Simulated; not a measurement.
**CsH: density, localisation and related maps**

Input

```
crystal:
  lattice:
    - [2.9290734913, 2.9290734913, 0.0]
    - [-2.9290734913, 2.9290734913, 0.0]
    - [0.0, 0.0, 6.2486901148]
  atoms:
    - { symbol: Cs, position: [0.0, 0.0, 0.0] }
    - { symbol: Cs, position: [0.5, 0.5, 0.5] }
    - { symbol: H, position: [0.5, 0.5, 0.0] }
    - { symbol: H, position: [0.0, 0.0, 0.5] }
basis:
  ecutwfc: 420
kpoints:
  mp_grid: { grid: [6, 6, 6] }
hamiltonian:
  xc: lda
scf:
  occupations: { method: gaussian, width: 0.02 }
output:
  forces: true
  stress: true
  eigenvalues: true
  write_density: true
  write_potential: true
  elf: true
  volumetric_format: npy
relax:
  adjacent_minimum: "off"
  f_tol: 0.008
  max_steps: 40
  cell: { stress_tol: 0.015, fix: [a, b, gamma] }
```

Launched as:

```sh
dft run input.yaml --threads 1 --pin off --max-ram 2560MiB --backend cpu --events-out ev --progress --plain --runs-dir out
```

Below, planes, directions and counts refer to the conventional cell (a = 4.14 Å, b = 4.14 Å, c = 6.11 Å, α = 90.00°, β = 90.00°, γ = 90.00°).

The fields are those of the run's last geometry, not of the input's.

Space group I4/mmm; changed on purpose from its base cell (biaxial strain in the a-b plane, c and atoms relaxed: -4.0 %).

The calculation used an electronic-structure code, DFT LDA, scalar-relativistic, plane waves, PAW.

The density is the valence pseudo-density of a PAW calculation; it isn't the true density close to the nuclei.

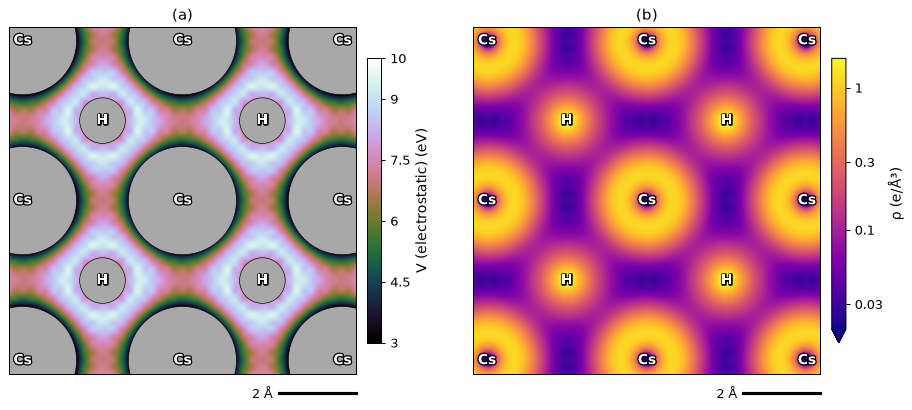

Figure 1. (a) electrostatic potential energy of an electron; (b) valence electron density on the (001) plane of the conventional cell. Grey discs cover the atomic cores in the potential map.

### What do the fields say about this system?

The section cuts through Cs and H sites.
Cs–H (2.93 Å): the density is about 0.16 e/Å³ at the midpoint.
Between the atoms the lowest density in this plane is 0.03 e/Å³.
Outside the cores the potential energy rises away from the atoms and is highest about 1.0 Å from the nearest atoms; its zero is arbitrary.

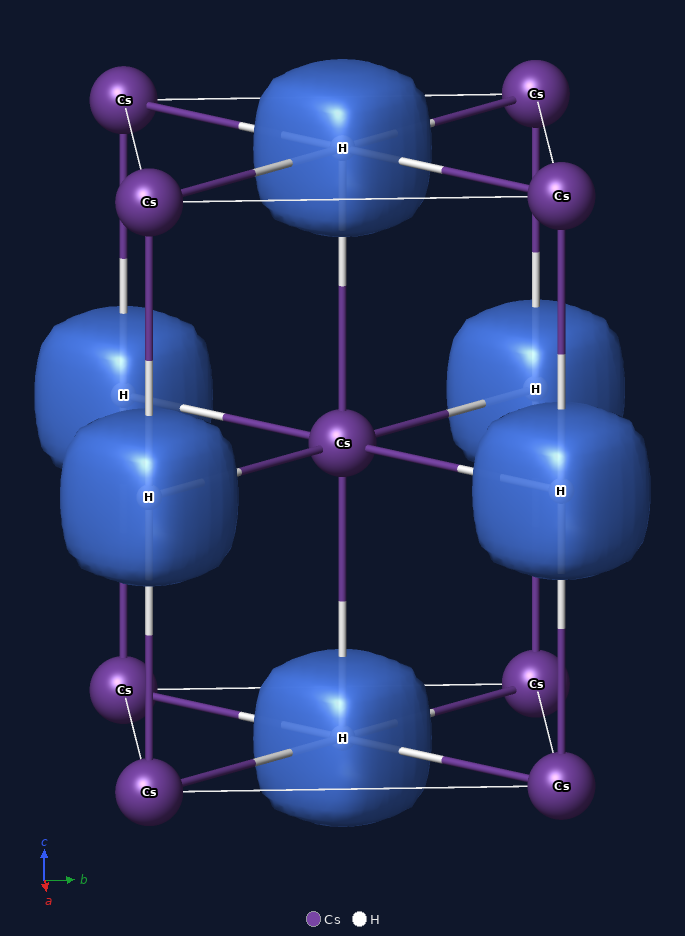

Figure 2. Isosurface of the electron localisation function at 0.9 (blue), seen at an oblique angle. Only the valence region is drawn (cores and ρ < 0.01 e/Å³ removed). Sticks mark near contacts.

### Identify the bonds, lone pairs and shells in this picture.

The surface consists of two regions around hydrogen nuclei, counted in one cell of 4 atoms. Any copies at cell faces, edges or corners count once. Profiles from the grid: Cs–H (2.93 Å): the ELF climbs to about 1 towards the hydrogen. Cs–H (3.05 Å): the ELF climbs to about 1 towards the hydrogen.

### Metal or insulator at this level of theory?

It is gapped, with a Kohn–Sham gap of 1.6 eV on the k-point mesh, an upper bound to the gap of this method.

The LDA cell relaxation behind this (4 atoms in its input) needed 21 s on one thread of Arm Neoverse V2, with a peak memory of 0.35 GiB. The host was shared, and the program was a development build.
